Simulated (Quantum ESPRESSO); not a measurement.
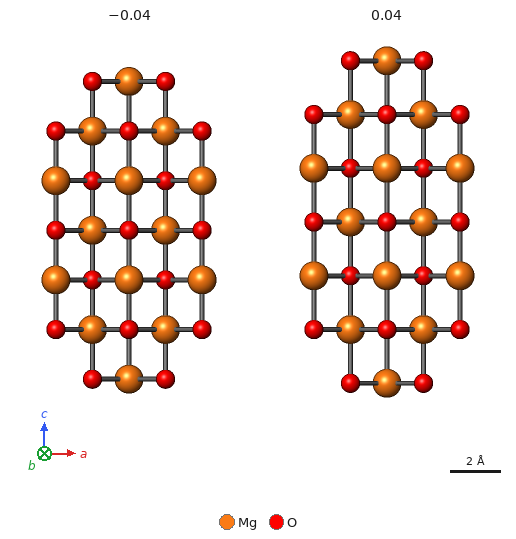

A crystal of MgO (set up in I4/mmm), held at several strains, with the atoms relaxed (per unit of the tabulated number the cell is strained by 1.0 along c). The picture shows the first and the last member. The picture is a ball-and-stick view of the conventional cell (2 times the calculation's cell), repeated 1 × 1 × 2 with one cell outlined, seen along the b axis. Lengths and directions refer to the drawn axes.

Computed with Quantum ESPRESSO 7.5: PBE, SSSP 1.3 efficiency PBE. Settings: plane-wave cutoff 748.3 eV; k-point mesh 11 × 11 × 11; occupations fermi-dirac; smearing width 0.05 eV; no spin polarisation.

| strain | energy (meV/atom) |
| --- | --- |
| −0.04 | 33.17 |
| −0.02 | 11.69 |
| −0.01 | 4.76 |
| 0 | 0.00 |
| 0.01 | −2.83 |
| 0.02 | ? |
| 0.04 | −1.91 |

Q: Fill in the missing row.

A: A parabola through three neighbouring rows (0, 0.01, 0.04) gives, with Lagrange weights, (−0.5000)(0.00) + (1.3333)(−2.83) + (0.1667)(−1.91) = −4.09 meV/atom. The calculation gives −3.97 meV/atom. The estimate is 0.12 meV/atom too low. The lowest tabulated energy lies at 0.02, so the unstrained cell isn't a minimum along this strain at this level. From the first member to the last: Mg–O 2.013 → 2.181 Å.

The whole series:

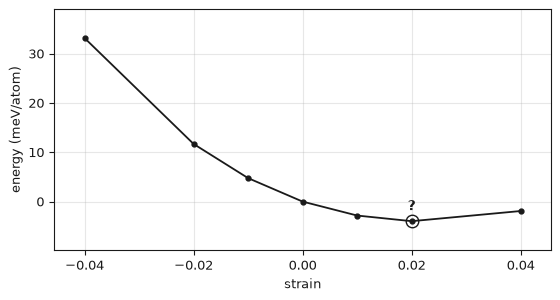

Whether another phase lies lower wasn't checked.

Timing: 7 timed runs behind this (PBE relaxation; inputs of 2 atoms) took 9.3 to 19 s of wall time each (median 18 s), on one thread of Arm Neoverse V1. Launch command: `OMP_NUM_THREADS=1 pw.x -in pw.in > pw.out`. The hosts were shared, so the times are rough.
